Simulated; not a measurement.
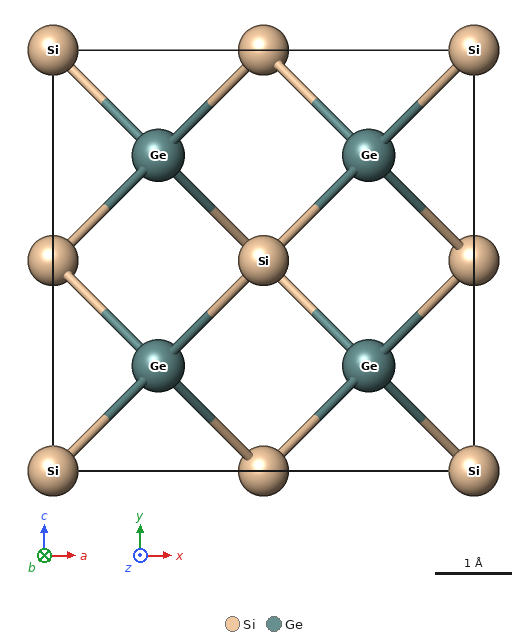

Energy scan for solid SiGe (F-43m), in which the cell is strained equally along x and y and separately along z, with the atoms kept at their fractional coordinates. x, y and z are the Cartesian axes of the input. The picture shows the reference cell. A ball-and-stick model of the conventional cell (4 times the calculation's cell), seen along the b axis. Lengths and directions refer to the drawn axes.

The calculation used DFT PBE, scalar-relativistic, plane waves, PAW. Set-up: plane-wave cutoff 420 eV; k-point mesh 8 × 8 × 8; occupations gaussian; smearing width 0.05 eV; no spin polarisation. Energies (free energies at the smearing named) are counted from the cell as listed in its source, which wasn't relaxed.

Input
```yaml
crystal:
  lattice:
    - [0.0, 2.77146216, 2.77146216]
    - [2.77146216, 0.0, 2.77146216]
    - [2.77146216, 2.77146216, 0.0]
  atoms:
    - { symbol: Si, position: [0.0, 0.0, 0.0] }
    - { symbol: Ge, position: [0.75, 0.75, 0.75] }
basis:
  ecutwfc: 420
kpoints:
  mp_grid: { grid: [8, 8, 8] }
hamiltonian:
  xc: pbe
scf:
  occupations: { method: gaussian, width: 0.05 }
output:
  forces: true
  stress: true
  eigenvalues: true
```

Command:
```bash
dft run input.yaml --threads 1 --pin off --max-ram 1228MiB --backend cpu --events-out ev --progress --plain --runs-dir out
```

What energies does the calculation give on a grid with rows −0.050, −0.025, 0.000, 0.025, 0.050 and columns −0.050, −0.025, 0.000, 0.025, 0.050 (strain along x and y; strain along z)?

Answer. Rows: strain along x and y; columns: strain along z; values in meV/atom.

```
        −0.050  −0.025  0.000  0.025  0.050
−0.050   196.1   142.6  105.2   82.9   74.7
−0.025    96.7    57.9   33.2   22.0   23.4
 0.000    40.3    14.0    0.0   −2.2    6.8
 0.025    20.2     4.6   −0.6    4.7   19.7
 0.050    30.7    23.8   26.0   37.2   57.1
```

In pairs of (strain along x and y; strain along z): the lowest computed point lies at (0.000, 0.025) (−2.2 meV/atom), the highest at (−0.050, −0.050) (196.1 meV/atom). The valley is tilted: raising the in-plane strain is made harder by raising the strain along z (cross term 0.40 of the geometric mean of the two curvatures). Over the ranges scanned the energy rises more along the first axis, the in-plane strain. The pressure runs from −6.6 GPa at (0.050, 0.050) to 20.6 GPa at (−0.050, −0.050). The band gap on the mesh, 0.60 eV in the reference, closes at 5 of the 25 computed points.

Run times: 25 of the runs behind this (PBE single point; inputs of 2 atoms) needed 0.65 to 1.5 s of wall time each (median 1.1 s), on one thread (processor not recorded). The program was a development build.
